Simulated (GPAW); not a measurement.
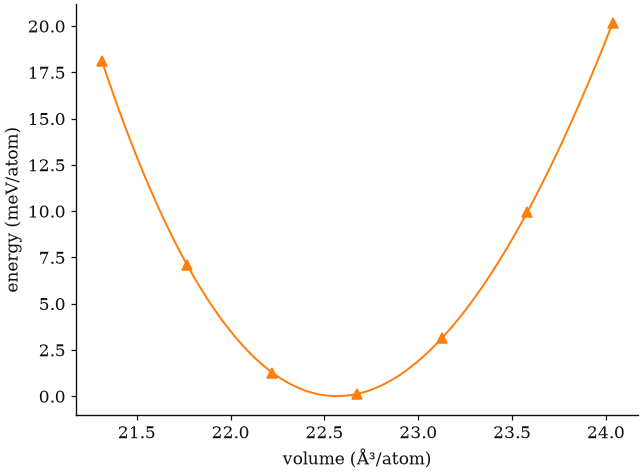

The plot gives the computed energy against volume.

Calculation (GPAW 26.7.0): PAW DFT in plane waves, on a grid or in atomic orbitals, no spin polarisation; energies at scaled volumes of the given cell, shape and fractions fixed, counted from the fit's minimum, third-order Birch-Murnaghan fit. Level: revPBE with D4.

> For which of these solids was it computed?
A. Ir, Fm-3m (No. 225)
B. Pb, Fm-3m (No. 225)
C. AlAs, F-43m (No. 216)

C, AlAs: energy from 0.12 meV/atom to 20.16 meV/atom, V0 22.57 Å³/atom, B0 75.5 GPa. The others give: Pb, energy from −0.01 meV/atom to 18.91 meV/atom, V0 30.38 Å³/atom, B0 46 GPa; Ir, energy from 0.91 meV/atom to 67.95 meV/atom, V0 13.96 Å³/atom, B0 389 GPa.

For Pb, limits of the calculation: spin-orbit coupling left out, heavy elements.

Time and hardware: 3 timed runs behind this (revPBE+D4 equation of state) took 57 to 78 s of wall time each, on one thread of Arm Neoverse V1. The hosts were shared with other jobs, which can slow a run.
